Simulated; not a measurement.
# Single-point calculation, with input and output: ZrO2 (part 1 of 2)

System: ZrO2 (slab, 36 atoms in the cell).
Method: DFT PBE+D3(BJ), scalar-relativistic, plane waves, PAW, no spin polarisation.

The structure derives from an entry of the Crystallography Open Database. It belongs to a series of runs on one base structure; here: the slab at its places in the relaxed adsorbed structure. Figures and captions count atoms from 1; the log counts them from 0 in places.

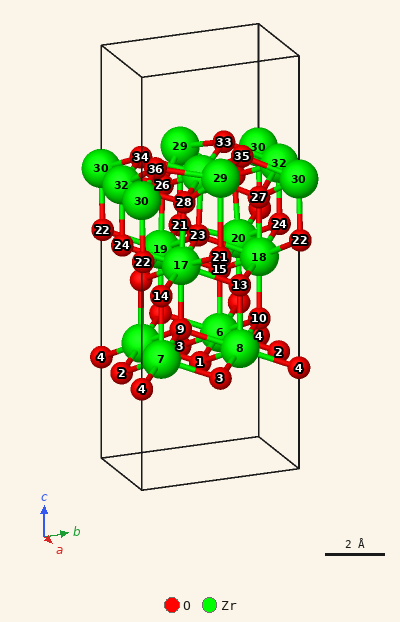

*The structure (ball-and-stick view of the cell of the calculation, with the vacuum cut short, seen slightly off an axis; atoms are numbered from 1 in the order of the input).*

**Input**
```yaml
crystal:
  lattice:
    - [7.1949025124, 0.0, 0.0]
    - [-3.5974512562, 6.2309683535, 0.0]
    - [0.0, 0.0, 25.3432666268]
  atoms:
    - { symbol: O, position: [0.5, 0.5, 0.3156657] }
    - { symbol: O, position: [0.5, 0.0, 0.3156657] }
    - { symbol: O, position: [0.0, 0.5, 0.3156657] }
    - { symbol: O, position: [0.0, 0.0, 0.3156657] }
    - { symbol: Zr, position: [0.3333333334, 0.1666666667, 0.3446409175] }
    - { symbol: Zr, position: [0.3333333334, 0.6666666667, 0.3446409175] }
    - { symbol: Zr, position: [0.8333333334, 0.1666666667, 0.3446409175] }
    - { symbol: Zr, position: [0.8333333333, 0.6666666667, 0.3446409175] }
    - { symbol: O, position: [0.6666666666, 0.3333333333, 0.373616135] }
    - { symbol: O, position: [0.6666666667, 0.8333333333, 0.373616135] }
    - { symbol: O, position: [0.1666666667, 0.3333333333, 0.373616135] }
    - { symbol: O, position: [0.1666666667, 0.8333333333, 0.373616135] }
    - { symbol: O, position: [0.8333333333, 0.6666666667, 0.43156657] }
    - { symbol: O, position: [0.8333333334, 0.1666666667, 0.43156657] }
    - { symbol: O, position: [0.3333333334, 0.6666666667, 0.43156657] }
    - { symbol: O, position: [0.3333333334, 0.1666666667, 0.43156657] }
    - { symbol: Zr, position: [0.6700062685, 0.3352411506, 0.4614820814] }
    - { symbol: Zr, position: [0.6667421011, 0.8334842022, 0.4588426819] }
    - { symbol: Zr, position: [0.1652348821, 0.3352411506, 0.4614820814] }
    - { symbol: Zr, position: [0.1651498973, 0.8302997947, 0.4617130613] }
    - { symbol: O, position: [-0.0001782812, 0.4996434376, 0.4826636546] }
    - { symbol: O, position: [0.0103133678, 0.0057737916, 0.4913560823] }
    - { symbol: O, position: [0.4945995999, 0.4891991998, 0.4908683919] }
    - { symbol: O, position: [0.4954604239, 0.0057737916, 0.4913560823] }
    - { symbol: O, position: [0.1530317143, 0.8060634286, 0.5486607048] }
    - { symbol: O, position: [0.155739838, 0.3487806422, 0.5489819706] }
    - { symbol: O, position: [0.6655763571, 0.8311527142, 0.5406514449] }
    - { symbol: O, position: [0.6930408042, 0.3487806422, 0.5489819706] }
    - { symbol: Zr, position: [0.0005368106, 0.5010736213, 0.5913666828] }
    - { symbol: Zr, position: [-0.0041820525, -0.0002976884, 0.5753227818] }
    - { symbol: Zr, position: [0.5023838849, 0.5047677698, 0.5746411502] }
    - { symbol: Zr, position: [0.5038843641, -0.0002976884, 0.5753227818] }
    - { symbol: O, position: [0.3668805962, 0.6852436853, 0.6081017556] }
    - { symbol: O, position: [0.3329393512, 0.1658787024, 0.6007970217] }
    - { symbol: O, position: [0.8183630891, 0.6852436853, 0.6081017556] }
    - { symbol: O, position: [0.816891907, 0.133783814, 0.6075162896] }
basis:
  ecutwfc: 420
kpoints:
  mp_grid: { grid: [3, 3, 1] }
hamiltonian:
  xc: pbe
  dispersion: d3bj
scf:
  occupations: { method: gaussian, width: 0.05 }
output:
  forces: true
  eigenvalues: true
  write_density: true
  volumetric_format: npy
efield:
  axis: 3
  dipole_correction: true
  ramp_width: 0.04
```

Machine: 8 threads of Intel Xeon (Emerald Rapids), 32 GiB of memory available, shared host.

Launch command:
```bash
dft run input.yaml --threads 8 --pin off --max-ram 20480MiB --backend cpu --events-out ev --progress --plain --runs-dir out
```

**Log**
```
Engine: dft, x86_64-unknown-linux-gnu
Pseudopotentials: kind: paw
Pseudopotential: O, paw, valence charge 6, recommended cutoff 420 eV (normal), O.paw
Pseudopotential: Zr, paw, valence charge 12, recommended cutoff 420 eV (normal), Zr.paw
Functional definition: PBE
  parameter kappa = 0.804
  parameter beta = 0.06672455060314922
  exchange = pbe_x(kappa = kappa, mu = beta*pi^2/3)
  correlation = pbe_c(beta = beta)
Crystal: 36 atoms, lattice volume = 1136.169 Å³
Basis set: ecut = 420 eV, 22105 PW (Γ), exchange–correlation on 100×100×360 points (8 copies of the dense FFT grid, shifted against one another)
Bands: 180, of which v1, the nominal top of the filled ones, is band 144 counted from 1 (143 counted from 0)
Symmetry: 2 space group operations
Space group: Cm (ITA 8), of the structure as read, at distance tolerance 1.0e-4 Å
k-points: 4 of 9 (time reversal used)
Non-local potential: O, projectors of the file, l = 0: 2, l = 1: 2, l = 2: 1
Non-local potential: Zr, projectors of the file, l = 0: 3, l = 1: 2, l = 2: 2, l = 3: 2
PAW form: soft (Blöchl's): semilocal exchange-correlation on the pseudo side does not see the compensation charge
PAW one-centre angular grid: O, 110 points (default); XC on 64 Gauss nodes
PAW one-centre angular grid: Zr, 590 points (default); XC on 64 Gauss nodes
Initial density: superposition of atomic densities (neutral atoms: chi_scale 0, normalization atom), corrected by the library's trained network
Initial wavefunctions: pseudopotential atomic-orbital guess
Functional: x = pbe(κ = 0.804, μ = 0.2195149727645171), c = pbe(β = 0.06672455060314922)
SCF iter   1: F=—  HF=-63887.299692 eV  |F-HF|=—  |Δ(HF+E_count)|=         —  Δρ=3.12e-3  dr2=2.77e-1  ethr=1.77e-3  p=0.196 e·Å  D=3.13e-2 V/Å  ΔV_dip=-0.79 eV  dr2_dipole=1.42e-2  V_vac-E_F(+/−)=3.75/4.54 eV  ⟨swp⟩=6.2  Hψ=3150  notcnv=0  defer=39
efield: sawtooth ramp at fractional position 0.9419 (placed from the atoms, in the widest stretch of the axis that holds none; the zero of the levels goes with the place), width 0.0400; the density the first Hamiltonian is built on has a dipole p = 0.196 e·Å; the dipole correction subtracts the counter field D = 3.13e-2 V/Å, which shifts the + side's vacuum level by -0.79 eV against the − side's; the planar-averaged density in the ramp window peaks in size at 4.3e-6 e/Å³
preconditioner: auto → Resta (q_TF=auto, 2.170 Å⁻¹)  ε∞=2.3  [insulator: Δε(μ)=2.654 eV  Ē_g=15.957 eV  σ=0.050 eV  W_gap=1.00  n_scr=214 (ndim 8)  ℏωp=17.9 eV  f_vac=0.607  D(μ)=0.00/eV (n_scr^D=0)  ε∞_Penn≈2.3  vacuum switching on, ρ_ref=1.8e-2 e/Å³]
SCF iter   2: F=—  HF=-63887.254363 eV  |F-HF|=—  |Δ(HF+E_count)|=   4.53e-2  Δρ=2.92e-3  dr2=8.50e-2  ethr=9.62e-5  p=0.303 e·Å  D=4.83e-2 V/Å  ΔV_dip=-1.22 eV  dr2_dipole=9.13e-4  V_vac-E_F(+/−)=3.88/5.11 eV  ⟨swp⟩=2.0  Hψ=1154  notcnv=0  defer=122
SCF iter   3: F=—  HF=-63887.240593 eV  |F-HF|=—  |Δ(HF+E_count)|=   1.38e-2  Δρ=8.79e-4  dr2=1.14e-2  ethr=2.95e-5  p=0.288 e·Å  D=4.59e-2 V/Å  ΔV_dip=-1.16 eV  dr2_dipole=6.23e-5  V_vac-E_F(+/−)=3.95/5.11 eV  ⟨swp⟩=2.0  Hψ=916  notcnv=0  defer=122
SCF iter   4: F=—  HF=-63887.240609 eV  |F-HF|=—  |Δ(HF+E_count)|=   1.55e-5  Δρ=4.05e-4  dr2=1.76e-3  ethr=3.94e-6  p=0.295 e·Å  D=4.69e-2 V/Å  ΔV_dip=-1.19 eV  dr2_dipole=1.40e-4  V_vac-E_F(+/−)=4.03/5.22 eV  ⟨swp⟩=3.2  Hψ=1345  notcnv=0  defer=122
SCF iter   5: F=—  HF=-63887.241059 eV  |F-HF|=—  |Δ(HF+E_count)|=   4.50e-4  Δρ=1.28e-4  dr2=1.49e-4  ethr=6.11e-7  p=0.306 e·Å  D=4.87e-2 V/Å  ΔV_dip=-1.24 eV  dr2_dipole=3.96e-6  V_vac-E_F(+/−)=4.05/5.29 eV  ⟨swp⟩=2.0  Hψ=1126  notcnv=0  defer=122
SCF iter   6: F=—  HF=-63887.241134 eV  |F-HF|=—  |Δ(HF+E_count)|=   7.46e-5  Δρ=6.11e-5  dr2=3.33e-5  ethr=5.17e-8  p=0.305 e·Å  D=4.86e-2 V/Å  ΔV_dip=-1.23 eV  dr2_dipole=7.02e-7  V_vac-E_F(+/−)=4.06/5.29 eV  ⟨swp⟩=3.5  Hψ=1378  notcnv=0  defer=122
SCF iter   7: F=—  HF=-63887.240153 eV  |F-HF|=—  |Δ(HF+E_count)|=   9.80e-4  Δρ=1.96e-5  dr2=3.33e-6  ethr=1.16e-8  p=0.306 e·Å  D=4.87e-2 V/Å  ΔV_dip=-1.23 eV  dr2_dipole=1.00e-7  V_vac-E_F(+/−)=4.06/5.30 eV  ⟨swp⟩=2.0  Hψ=1222  notcnv=0  defer=122
SCF iter   8: F=—  HF=-63887.240155 eV  |F-HF|=—  |Δ(HF+E_count)|=   1.26e-6  Δρ=7.97e-6  dr2=4.55e-7  ethr=1.16e-9  p=0.306 e·Å  D=4.87e-2 V/Å  ΔV_dip=-1.24 eV  dr2_dipole=4.95e-12  V_vac-E_F(+/−)=4.06/5.30 eV  ⟨swp⟩=2.2  Hψ=973  notcnv=0  defer=122
SCF iter   9: F=—  HF=-63887.240155 eV  |F-HF|=—  |Δ(HF+E_count)|=   7.90e-7  Δρ=3.72e-6  dr2=1.48e-7  ethr=3.47e-11  p=0.306 e·Å  D=4.87e-2 V/Å  ΔV_dip=-1.24 eV  dr2_dipole=7.06e-9  V_vac-E_F(+/−)=4.06/5.30 eV  ⟨swp⟩=18.8  Hψ=4103  notcnv=0
SCF iter  10: F=-63887.240155 eV  HF=-63887.240155 eV  |F-HF|=1.10e-8  |Δ(HF+E_count)|=   4.07e-8  Δρ=1.29e-6  dr2=1.39e-8  ethr=3.47e-11  p=0.306 e·Å  D=4.87e-2 V/Å  ΔV_dip=-1.23 eV  dr2_dipole=9.98e-10  V_vac-E_F(+/−)=4.06/5.30 eV  ⟨swp⟩=6.5  Hψ=2317  notcnv=0
SCF 1 converged in 10 iterations: F = -63887.240155 eV  dr2 = 1.39e-8
  greatest PAW one-centre occupation: 0.995 electrons in one spin orbital (limit 2), on the Zr atom at site 31 (counted from 0), in its partial waves of l = 0
```

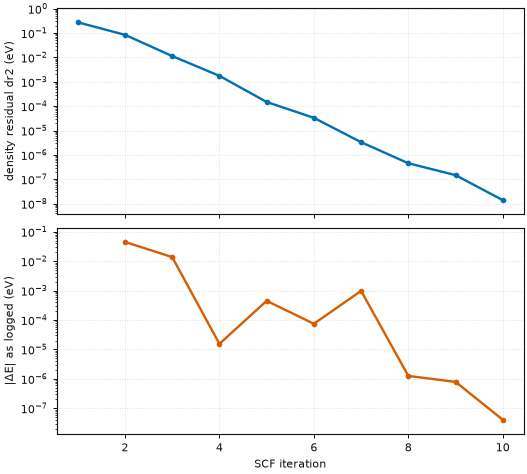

*Convergence of the self-consistent field: density residual dr2 and size of the energy change against the SCF iteration.*

The residual falls at every step.

```
SCF converged after 10 iterations
Free energy (F): -63887.240155 eV
Harris-Foulkes:  -63887.240155 eV  (|F-HF|=1.10e-8)
Internal energy: -63887.240155 eV  (E = F + TS)
E sigma→0 (E₀):  -63887.240155 eV
Fermi energy:    1.612742 eV
Dipole field:    D = 0.048744 V/Å  (p = 0.306056 e·Å, saw-weighted, corrected)
Work function:   Φ+ = 4.0625 eV   Φ− = 5.2978 eV
Levels:          The Fermi level and band energies are counted from a zero that moves with the ramp; work functions are not
--- Per-component energies (eV) ---
  E_band       = -4076.434674
  E_kinetic    = 8207.118353
  E_local      = -320220.579436  (includes V_loc(G=0)·N_el)
  E_nonlocal   = 2056.030546
  E_hartree    = 156125.129961
  E_xc         = -3729.354767
  E_vxc        = -4574.390758  (∫ρ·V_xc dr)
  E_paw        = -39222.424061  (= ΣΔE_a)
  E_vpaw       = -1795.260400  (= ΣTr[D̂ρ^β])
  E_aug_tail   = 0.059561  (compensation charges beyond the density's cutoff)
  E_efield     = 0.007459  (sawtooth field / dipole correction)
  E_vefield    = 0.322620  (∫n·V_field dr)
  E_ewald      = 132903.900458
  E_disp       = -7.128230  (pairwise vdW)
  E_smearing   = -0.000000  (= −TS)
  E_closure    = -0.000000  (closes the sum)
  Σ components = -63887.240155   (vs F -63887.240155, Δ=0.00e0)
--- Forces (eV/Å), atoms counted from 1 ---
  atom   1  O     -0.00000000     0.06145127    -0.67211155
  atom   2  O      0.05824469    -0.02767818    -0.67195016
  atom   3  O     -0.00000000    -0.00583750    -0.70646218
  atom   4  O     -0.05824469    -0.02767818    -0.67195016
  atom   5  Zr     0.00000000    -0.02210166     1.18390184
  atom   6  Zr    -0.15215749    -0.06575378     0.76950046
  atom   7  Zr     0.00000000     0.15368383     0.76783706
  atom   8  Zr     0.15215749    -0.06575378     0.76950046
  atom   9  O      0.11158064     0.07023854     0.48772278
  atom  10  O      0.00000000    -0.00509571     0.07722493
  atom  11  O     -0.11158064     0.07023854     0.48772278
  atom  12  O      0.00000000    -0.13360060     0.47011794
  atom  13  O     -0.87441518     0.55164497    -0.14514677
  atom  14  O     -0.00000000    -1.04882987    -0.18756653
  atom  15  O      0.87441518     0.55164497    -0.14514677
  atom  16  O     -0.00000000    -0.04315173    -0.74926354
  atom  17  Zr     0.30477180     0.14779154    -0.76039795
  atom  18  Zr    -0.00000000     0.01585461    -0.70584975
  atom  19  Zr    -0.30477180     0.14779154    -0.76039795
  atom  20  Zr    -0.00000000    -0.33342923    -0.71192996
  atom  21  O      0.00000000    -0.02504165     0.30220189
  atom  22  O      0.05156174     0.06777164     0.51938231
  atom  23  O      0.00000000    -0.07075281     0.50873274
  atom  24  O     -0.05156174     0.06777164     0.51938231
  atom  25  O      0.00000000    -0.45489185     0.87857338
  atom  26  O     -0.44397327     0.19754736     0.89043809
  atom  27  O      0.00000000     0.08899046     0.66175949
  atom  28  O      0.44397327     0.19754736     0.89043809
  atom  29  Zr    -0.00000000     0.28795064    -3.60271963
  atom  30  Zr     0.26132307    -0.16649277    -1.30462458
  atom  31  Zr    -0.00000000     0.00443874    -1.10636572
  atom  32  Zr    -0.26132307    -0.16649277    -1.30462458
  atom  33  O     -1.02642032    -0.63875557     1.18026141
  atom  34  O      0.00000000     0.00496402     0.44148445
  atom  35  O      1.02642032    -0.63875557     1.18026141
  atom  36  O      0.00000000     1.25277264     1.21995685
  max |Σ_I F_I| component: 1.07e-4 eV/Å
--- Band table (eV) ---
  k-point 0: bands = ["-49.0692", "-47.9569", "-47.9348", "-47.9309", "-47.6991", "-47.5484", "-47.5336", "-47.5220", "-47.5195", "-47.5136", "-47.5121", "-47.4335", "-27.1584", "-27.0202", "-27.0127", "-26.3651", "-26.2608", "-26.2462", "-26.2410", "-26.1413", "-26.1300", "-26.0116", "-25.9798", "-25.9785", "-25.9761", "-25.8932", "-25.8883", "-25.8871", "-25.8718", "-25.8202", "-25.8162", "-25.6979", "-25.6347", "-25.6346", "-25.6077", "-25.6071", "-25.5789", "-25.5666", "-25.5608", "-25.5586",
      "-25.5091", "-25.4485", "-25.4468", "-25.4175", "-25.4003", "-25.4001", "-25.3092", "-25.3088", "-17.5433", "-16.9252", "-16.7573", "-16.7516", "-16.5659", "-16.5394", "-16.3972", "-16.3954", "-16.1615", "-16.0086", "-16.0065", "-15.9380", "-15.8462", "-15.8275", "-15.8234", "-15.7356", "-15.7119", "-15.6165", "-15.5407", "-15.2075", "-14.9445", "-14.9247", "-14.9229", "-14.7570", "-5.1169", "-5.0752", "-5.0735", "-4.6292", "-4.6260", "-4.2855", "-4.1784", "-4.0712",
      "-4.0690", "-4.0356", "-4.0335", "-3.7127", "-3.6848", "-3.6577", "-3.6564", "-3.6090", "-3.6056", "-3.5709", "-3.5702", "-3.0705", "-3.0700", "-3.0368", "-3.0183", "-3.0047", "-2.9991", "-2.8747", "-2.6036", "-2.5899", "-2.3902", "-2.3506", "-2.1277", "-2.1104", "-2.0103", "-1.9919", "-1.9708", "-1.8781", "-1.6376", "-1.4933", "-1.4885", "-1.3530", "-1.3417", "-1.3233", "-1.3197", "-1.3179", "-1.2452", "-1.2341", "-1.1909", "-1.1829",
      "-1.1511", "-1.1400", "-1.1109", "-1.0020", "-0.9573", "-0.9388", "-0.9126", "-0.8859", "-0.8756", "-0.8261", "-0.5695", "-0.5599", "-0.5502", "-0.4551", "-0.4125", "-0.3281", "-0.2298", "-0.2078", "0.0250", "0.0979", "0.0980", "0.3567", "0.3627", "0.3635", "2.8616", "3.1518", "3.1625", "3.9859", "4.0008", "4.2449", "4.2450", "4.2641", "4.2700", "4.3716", "4.4113", "4.4225", "4.5156", "4.5194", "4.5551", "4.6358",
      "4.6379", "4.6392", "4.6956", "4.7551", "4.7560", "4.8455", "4.9975", "5.0964", "5.0979", "5.1264", "5.3930", "5.4301", "5.4581", "5.6093", "5.6110", "5.7338", "5.8412", "5.8451", "5.9340", "6.2631"]
```

The PBE+D3(BJ) single point behind this (36 atoms in its input) needed 8.9 s (wall time) on 8 threads of Intel Xeon Platinum 8559C (Emerald Rapids). The machine was shared, so the time is rough. The program was a development build.
